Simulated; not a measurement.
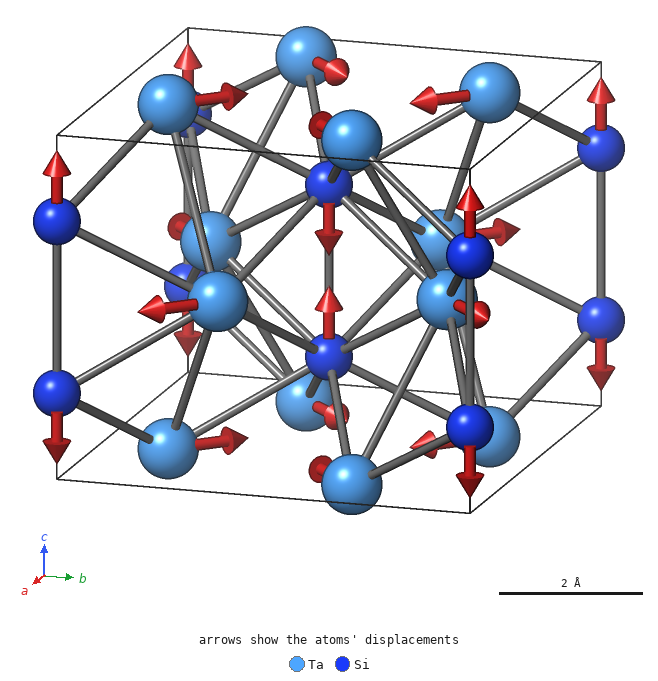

The lowest optical mode of a crystal of Ta2Si, space group I4/mcm (No. 140), at the zone centre. Displacements are drawn as red arrows; their common scale and sign are arbitrary. A ball-and-stick model of the conventional cell (2 times the calculation's cell), seen slightly off an axis. Lengths and directions refer to the drawn axes.

Level of theory: DFT LDA, scalar-relativistic, plane waves, PAW. Settings: plane-wave cutoff 420 eV; k-point mesh 10 × 10 × 10; occupations fermi dirac; smearing width 0.15 eV; no spin polarisation.

The frequencies depend somewhat on the k-mesh and the smearing.

Is this crystal at a minimum with respect to the drawn distortion?

Yes: this softest mode has a real frequency, and so have all others here. That speaks for this wave vector alone: the rest of the zone isn't judged here. This is the A₂g mode at 113 cm⁻¹, the lowest optical level, silent by symmetry (neither infrared- nor Raman-active). Atoms of one kind move against one another, with no net shift of any sublattice; it stretches short Si–Si bonds (2.51 Å); the kinetic energy is shared as Ta 95 %, Si 5 %.

Cost: a run of the LDA phonon calculation behind this took 8.9 min (wall time) on 2 threads of AMD EPYC 7R43 (Zen 3), with a peak memory of 4.7 GiB. Command: `dft run input.yaml --threads 2 --pin off --max-ram 7168MiB --backend cpu --events-out ev --progress --plain --runs-dir out`. The host was shared, so the time is rough. The program was a development build.
